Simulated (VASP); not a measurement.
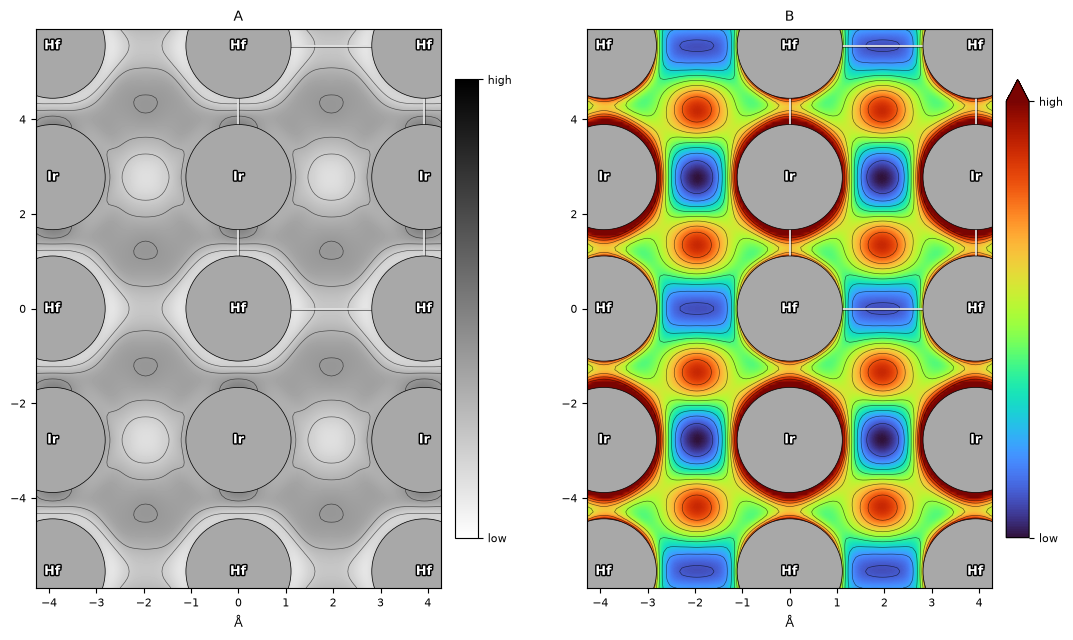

HfIr$_{3}$: 2 fields on the (101) plane of the conventional cell, with unlabelled colour scales. Grey discs cover the atomic cores.

Space group Pm-3m; computed pressure about −5 GPa in this cell.

Computed with Kohn-Sham DFT of a periodic cell, LDA, VASP PAW LDA potentials, recommended (VASP).

Question: Match the panels to the quantities (electron localisation function and valence pseudo-density).

Answer: Panel A: electron localisation function. Panel B: valence pseudo-density. From the grid: Hf–Ir (2.78 Å): ρ at the midpoint is about 0.35 e/Å³; the ELF is about 0.30 at the midpoint.

Run time: the LDA single point behind this (4 atoms in its input) took 4.8 s on one MPI rank of Intel Xeon 6975P-C (Granite Rapids). The host was shared with other jobs, which can slow a run.
